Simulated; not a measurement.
Single-point calculation of ZrO2

The run: single-point calculation of ZrO2 (Pmn2₁, 6 atoms in the cell). Method and program: DFT PBEsol, scalar-relativistic, plane waves, PAW, PAW set soft_1, no spin polarisation.

The structure derives from an entry of the Crystallography Open Database. Figures and captions count atoms from 1; the log counts them from 0 in places.

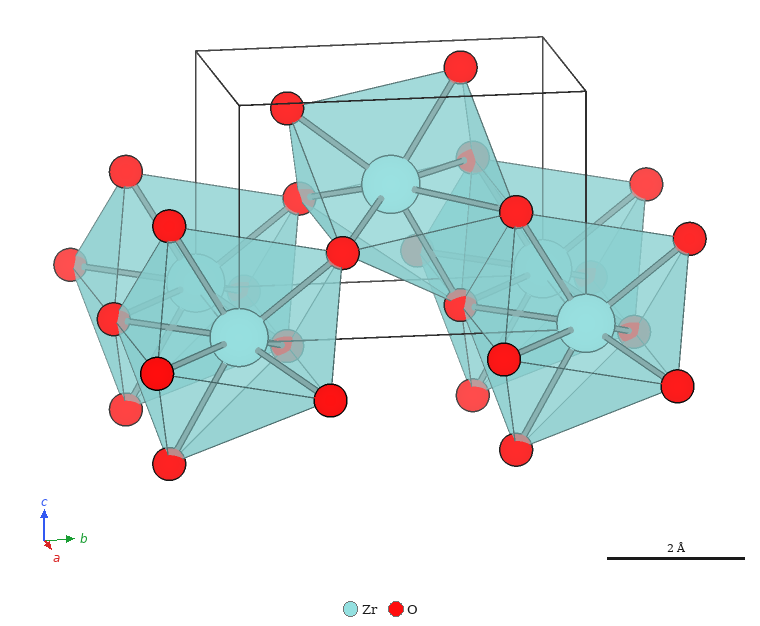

The structure as given in the input (polyhedral view of the cell of the calculation, set on other vectors, seen slightly off an axis; polyhedra are completed across the faces of the cell). An atom can appear more than once, as a periodic image.

## The input
```yaml
crystal:
  lattice:
    - [3.584447277, 0.0, 0.0]
    - [0.0, 3.584447277, 0.0]
    - [0.0, 0.0, 5.1787650256]
  atoms:
    - { symbol: Zr, position: [0.0236919451, 0.0, 0.0] }
    - { symbol: Zr, position: [0.5236919451, 0.5, 0.5] }
    - { symbol: O, position: [-0.138821961, 0.5, 0.2012337778] }
    - { symbol: O, position: [0.003735374, 0.5, 0.7012337778] }
    - { symbol: O, position: [0.361178039, 0.0, 0.2987662222] }
    - { symbol: O, position: [0.503735374, 0.0, 0.7987662222] }
basis:
  ecutwfc: 520.0
kpoints:
  mp_grid: { grid: [6, 6, 6] }
hamiltonian:
  xc: pbesol
  pseudopotentials: { kind: paw, paw: { folder: soft_1 } }
scf:
  occupations: { method: gaussian, width: 0.05 }
output:
  forces: true
  stress: true
  eigenvalues: true
  write_density: true
  write_potential: true
  elf: true
  volumetric_format: npy
```

Run on 2 threads of Arm Neoverse V1, 24 GiB of memory available, shared host.

Run as:
```bash
dft run input.yaml --threads 2 --pin off --max-ram 4096MiB --backend cpu --events-out ev --progress --plain --runs-dir out
```

## What the program printed
```
Warning: [file] the record states the generating functional pbe (its physics header spells it `PBE`), which answers neither for hamiltonian.xc's functional nor for the pbesol family's — results may be inconsistent (PPs are generated against a specific XC)
Warning: [file] the record states the generating functional pbe (its physics header spells it `PBE`), which answers neither for hamiltonian.xc's functional nor for the pbesol family's — results may be inconsistent (PPs are generated against a specific XC)
Engine: dft, aarch64-unknown-linux-gnu
Pseudopotentials: kind: paw
Pseudopotential: Zr, paw, valence charge 12, recommended cutoff 420 eV (normal), [file]
Pseudopotential: O, paw, valence charge 6, recommended cutoff 420 eV (normal), [file]
Functional definition: PBEsol
  exchange = pbesol_x
  correlation = pbesol_c
Crystal: 6 atoms, lattice volume = 66.538 Å³
Basis set: ecut = 520 eV, 1819 PW (Γ), exchange–correlation on 54×54×80 points (8 copies of the dense FFT grid, shifted against one another)
Bands: 30, of which v1, the nominal top of the filled ones, is band 24 counted from 1 (23 counted from 0)
Symmetry: 4 space group operations
Space group: Pmn21 (ITA 31), of the structure as read, at distance tolerance 4.1e-5 Å
k-points: 64 of 216 (time reversal used)
Non-local potential: Zr, projectors of the file, l = 0: 3, l = 1: 2, l = 2: 2, l = 3: 1
Non-local potential: O, projectors of the file, l = 0: 2, l = 1: 2, l = 2: 1
PAW form: soft (Blöchl's): semilocal exchange-correlation on the pseudo side does not see the compensation charge
PAW frozen core: Zr, regenerated for the run's functional, and the local potential with it (the file was generated under x = pbe(κ = 0.804, μ = 0.2195149727645171), c = pbe(β = 0.06672455060314922))
PAW frozen core: O, regenerated for the run's functional, and the local potential with it (the file was generated under x = pbe(κ = 0.804, μ = 0.2195149727645171), c = pbe(β = 0.06672455060314922))
PAW one-centre angular grid: Zr, 590 points (default); XC on 64 Gauss nodes
PAW one-centre angular grid: O, 110 points (default); XC on 64 Gauss nodes
Initial density: superposition of atomic densities (chi_scale 0.1, normalization cell, long waves kept (reshape's long-wave potential 0.00 eV rms))
Initial wavefunctions: pseudopotential atomic-orbital guess
Functional: x = pbesol(κ = 0.804, μ = 0.12345679012345678), c = pbesol(β = 0.046)
SCF iter   1: F=—  HF=-10511.199709 eV  |F-HF|=—  |Δ(HF+E_count)|=         —  Δρ=5.61e-2  dr2=1.82e0  ethr=3.10e-3  ⟨swp⟩=6.0  Hψ=8156  notcnv=0
preconditioner: auto → Resta (q_TF=auto, 2.584 Å⁻¹)  ε∞=4.2  [insulator: Δε(μ)=3.523 eV  Ē_g=16.903 eV  σ=0.050 eV  W_gap=1.00  n_scr=20 (ndim 8)  ℏωp=30.2 eV  f_vac=0.000  D(μ)=0.00/eV (n_scr^D=0)  ε∞_Penn≈4.2]
SCF iter   2: F=—  HF=-10511.027270 eV  |F-HF|=—  |Δ(HF+E_count)|=   1.72e-1  Δρ=3.26e-2  dr2=5.38e-1  ethr=3.10e-3  ⟨swp⟩=2.8  Hψ=3479  notcnv=0  defer=114
SCF iter   3: F=—  HF=-10510.994992 eV  |F-HF|=—  |Δ(HF+E_count)|=   3.23e-2  Δρ=1.48e-2  dr2=1.55e-1  ethr=1.12e-3  ⟨swp⟩=2.1  Hψ=2916  notcnv=0  defer=114
SCF iter   4: F=—  HF=-10510.967922 eV  |F-HF|=—  |Δ(HF+E_count)|=   2.71e-2  Δρ=3.24e-3  dr2=5.73e-3  ethr=3.23e-4  ⟨swp⟩=2.0  Hψ=3138  notcnv=0  defer=114
SCF iter   5: F=—  HF=-10510.971045 eV  |F-HF|=—  |Δ(HF+E_count)|=   3.12e-3  Δρ=6.88e-4  dr2=3.05e-4  ethr=1.19e-5  ⟨swp⟩=2.9  Hψ=3633  notcnv=0  defer=114
SCF iter   6: F=—  HF=-10510.971239 eV  |F-HF|=—  |Δ(HF+E_count)|=   1.94e-4  Δρ=7.08e-4  dr2=2.74e-4  ethr=6.36e-7  ⟨swp⟩=2.0  Hψ=2828  notcnv=0  defer=114
SCF iter   7: F=—  HF=-10510.971199 eV  |F-HF|=—  |Δ(HF+E_count)|=   4.00e-5  Δρ=9.54e-5  dr2=4.29e-6  ethr=5.70e-7  ⟨swp⟩=2.0  Hψ=2685  notcnv=0  defer=114
SCF iter   8: F=—  HF=-10510.971234 eV  |F-HF|=—  |Δ(HF+E_count)|=   3.51e-5  Δρ=1.88e-5  dr2=1.32e-7  ethr=8.95e-9  ⟨swp⟩=2.0  Hψ=2804  notcnv=0  defer=114
SCF iter   9: F=-10510.971234 eV  HF=-10510.971234 eV  |F-HF|=1.06e-9  |Δ(HF+E_count)|=   2.19e-7  Δρ=2.48e-6  dr2=2.59e-9  ethr=2.08e-10  ⟨swp⟩=13.4  Hψ=13161  notcnv=0
SCF 1 converged in 9 iterations: F = -10510.971234 eV  dr2 = 2.59e-9
  greatest PAW one-centre occupation: 0.996 electrons in one spin orbital (limit 2), on the Zr atom at site 1 (counted from 0), in its partial waves of l = 0
```

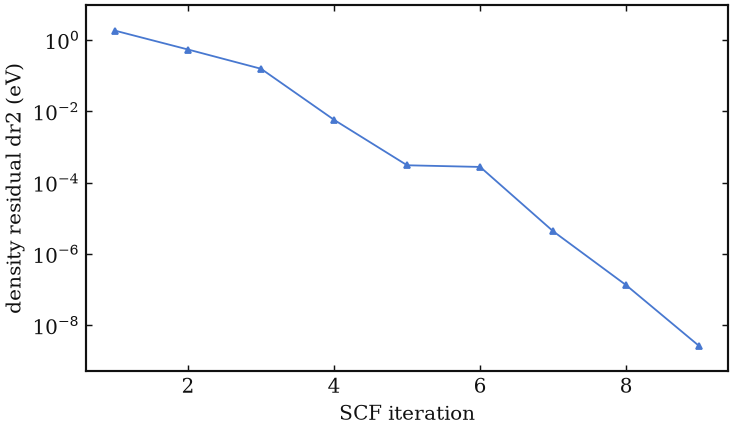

Convergence of the self-consistent field: density residual dr2 against the SCF iteration. The residual falls at every step.

```
SCF converged after 9 iterations
Free energy (F): -10510.971234 eV
Harris-Foulkes:  -10510.971234 eV  (|F-HF|=1.06e-9)
Internal energy: -10510.971234 eV  (E = F + TS)
E sigma→0 (E₀):  -10510.971234 eV
Fermi energy:    13.036690 eV
--- Per-component energies (eV) ---
  E_band       = -139.631286
  E_kinetic    = 1313.028169
  E_local      = -2280.108259  (includes V_loc(G=0)·N_el)
  E_nonlocal   = 358.979177
  E_hartree    = 782.729766
  E_xc         = -594.655878
  E_vxc        = -733.659193  (∫ρ·V_xc dr)
  E_paw        = -6446.958051  (= ΣΔE_a)
  E_vpaw       = -363.332454  (= ΣTr[D̂ρ^β])
  E_aug_tail   = 0.000833  (compensation charges beyond the density's cutoff)
  E_ewald      = -3644.459585
  E_core_change = 0.472594  (= ΣΔE_core)
  E_smearing   = -0.000000  (= −TS)
  E_closure    = -0.000000  (closes the sum)
  Σ components = -10510.971234   (vs F -10510.971234, Δ=0.00e0)
--- Forces (eV/Å), atoms counted from 1 ---
  atom   1  Zr    -1.38914333     0.00000000    -1.55333398
  atom   2  Zr    -1.38914333     0.00000000     1.55333398
  atom   3  O      1.20383750     0.00000000    -1.88231225
  atom   4  O      0.18528719    -0.00000000     0.55443496
  atom   5  O      1.20383750    -0.00000000     1.88231225
  atom   6  O      0.18528719    -0.00000000    -0.55443496
  max |Σ_I F_I| component: 3.73e-5 eV/Å
--- Stress (GPa, compression-positive) ---
       14.757973       0.000000       0.000000
        0.000000      -2.138789       0.000000
        0.000000       0.000000       5.739333
  P = ⅓ Tr σ = 6.1195 GPa (61.195 kbar)
--- Band table (eV; the first three rows and the last of 64) ---
  k-point 0: bands = ["-35.9314", "-35.8686", "-14.7356", "-14.1877", "-14.0148", "-13.9299", "-13.9297", "-13.8362", "-6.3141", "-4.8472", "-4.2690", "-4.1712", "6.0943", "6.7270", "6.7374", "7.0100", "8.5466", "8.5911", "8.9637", "9.7168", "10.4434", "10.9712", "11.0267", "11.3349", "15.4040", "16.2295", "16.3812", "16.7536", "17.5567", "18.1433"]
  k-point 1: bands = ["-35.9272", "-35.8728", "-14.6910", "-14.1762", "-14.0032", "-13.9921", "-13.9411", "-13.8482", "-6.1770", "-4.8116", "-4.3698", "-4.2579", "6.3247", "6.5167", "6.8175", "7.4839", "7.9483", "8.3845", "9.4686", "9.8023", "10.1250", "10.8447", "11.0157", "11.2612", "15.5020", "16.1110", "16.4908", "16.7861", "17.7879", "18.1476"]
  k-point 2: bands = ["-35.9158", "-35.8843", "-14.5661", "-14.1906", "-14.0990", "-13.9794", "-13.9716", "-13.8806", "-5.8053", "-4.8008", "-4.6523", "-4.3872", "6.4833", "6.9751", "7.0434", "7.2687", "7.9603", "8.2476", "9.0582", "9.9120", "9.9256", "10.5735", "11.0965", "11.1603", "15.7295", "15.9084", "16.7405", "16.8125", "17.9105", "18.5133"]
  k-point 63: bands = ["-35.8655", "-35.8655", "-14.5071", "-14.5071", "-14.3492", "-14.3492", "-14.0972", "-14.0972", "-4.7241", "-4.7241", "-4.3622", "-4.3622", "6.7669", "6.7669", "7.0005", "7.0005", "8.8812", "8.8812", "9.5492", "9.5492", "10.3096", "10.3096", "11.0599", "11.0599", "16.4995", "16.4995", "16.9708", "16.9708", "17.5974", "17.5974"]
```

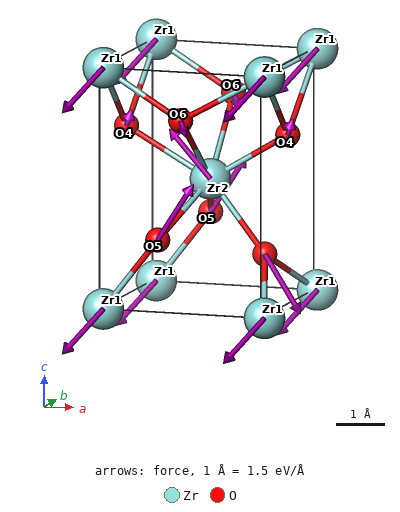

Forces on the atoms as pink arrows (ball-and-stick view of the cell of the calculation, seen slightly off an axis; atoms are numbered from 1 in the order of the input). The largest act on O3, O5 (2.23 eV/Å); Zr1, Zr2 (2.08 eV/Å). The geometry is not a stationary point of this energy.

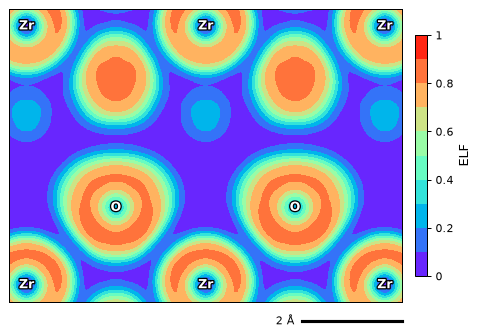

Electron localisation function on the (001) plane of the conventional cell. The section cuts through Zr and O sites. The strong features right at Zr lie inside the PAW spheres (semicore, d or f shells) and say nothing about bonding. In a PAW calculation such maps are meaningful between the atoms, not at the nuclei.

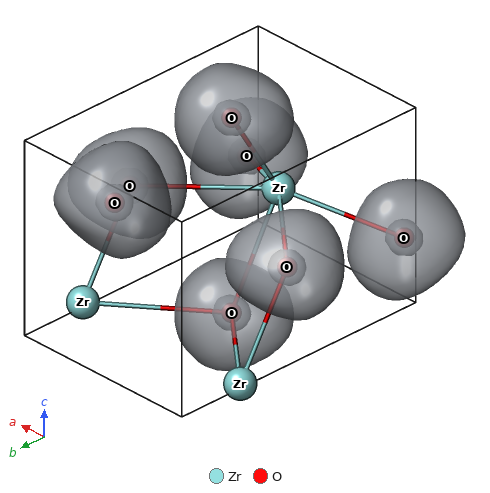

Isosurface of the ELF at 0.6 (grey), seen at an oblique angle. Core shells and regions of very low density are left out. Sticks mark near contacts. The outline is the cell set on symmetry axes. Along the contacts the grid gives the following. Zr–O (1.96 Å): the ELF peaks at about 0.80 in the valence shell of O, 0.6 Å from its nucleus, and drops to about 0.25 between the two atoms. Zr–O (2.01 Å): the ELF peaks at about 0.80 in the valence shell of O, 0.6 Å from its nucleus, and drops to about 0.25 between the two atoms.

## Summary

- outcome: converged
- space group (tolerance 0.01 Å): Pmn2₁ (31)
- electrons treated: 48
- free energy: −10510.9712 eV
- Fermi energy: 13.037 eV
- gap on the k-point mesh: 3.40 eV
- pressure: 6.12 GPa
- largest force (length of the vector): 2.234 eV/Å
- wall time: 12 s (CPU time 24 s)
- peak memory: 0.4 GiB

## Notes

The program warns: the PAW datasets were made with another functional.
